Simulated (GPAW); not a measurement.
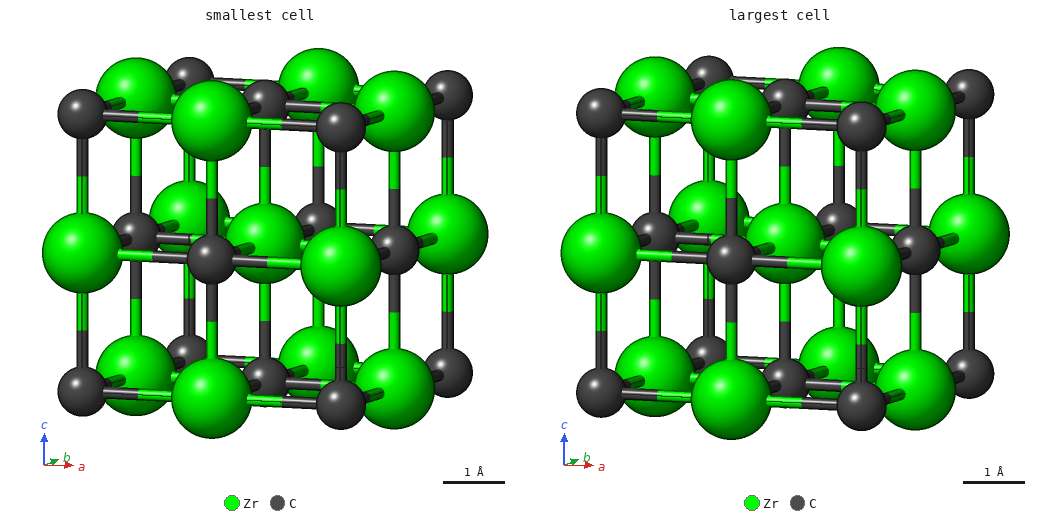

ZrC, rock salt (NaCl type), space group Fm-3m (No. 225), relaxed (cell and atoms, zero pressure) with five choices of dispersion term on top of PBEsol; the smallest and the largest of the relaxed conventional cells are drawn to one scale (sticks follow a distance rule). The start was a structure as deposited in the Crystallography Open Database.

Alike in all runs: GPAW 26.7.0; functional PBEsol; potentials PAW data sets generated in the run's folder for this functional; cutoff 800 eV; k mesh 10 × 10 × 10 on the run's cell of 2 atoms; occupations fermi-dirac, width 0.05 eV; no spin polarisation; no spin-orbit coupling. All runs are metallic.

| level | volume (Å³/atom) | a (Å) |
| --- | --- | --- |
| D3(BJ)-ATM | 12.44 | 4.635 |
| none | 12.67 | 4.663 |
| D3(BJ) | 12.40 | 4.629 |
| D4 | ? | ? |
| D3 | 12.49 | 4.641 |

Question: What does D4 give?

Answer: Volume 12.57 Å³/atom; a 4.650 Å. That is between D3 and none in volume.

Question: Order the levels by the relaxed volume, smallest first.

Answer: D3(BJ) (12.40 Å³/atom), D3(BJ)-ATM (12.44 Å³/atom), D3 (12.49 Å³/atom), D4 (12.57 Å³/atom), none (12.67 Å³/atom). Rows within a few tenths of a per cent can't be told apart.

Caveat: the grids may change between steps; pairwise dispersion terms can overbind metals strongly.

Timing: 5 timed runs behind this (inputs of 2 atoms) needed 74 s to 3.4 min of wall time each (median 1.7 min), on one thread of Intel Xeon Platinum 8488C (Sapphire Rapids). Of these: PBEsol cell relaxation, 74 s; PBEsol+D3 cell relaxation, 89 s; PBEsol+D3(BJ) cell relaxation, 1.9 min; PBEsol+D4 cell relaxation, 3.4 min. This isn't a like-for-like benchmark. The hosts were shared with other jobs, which can slow a run.
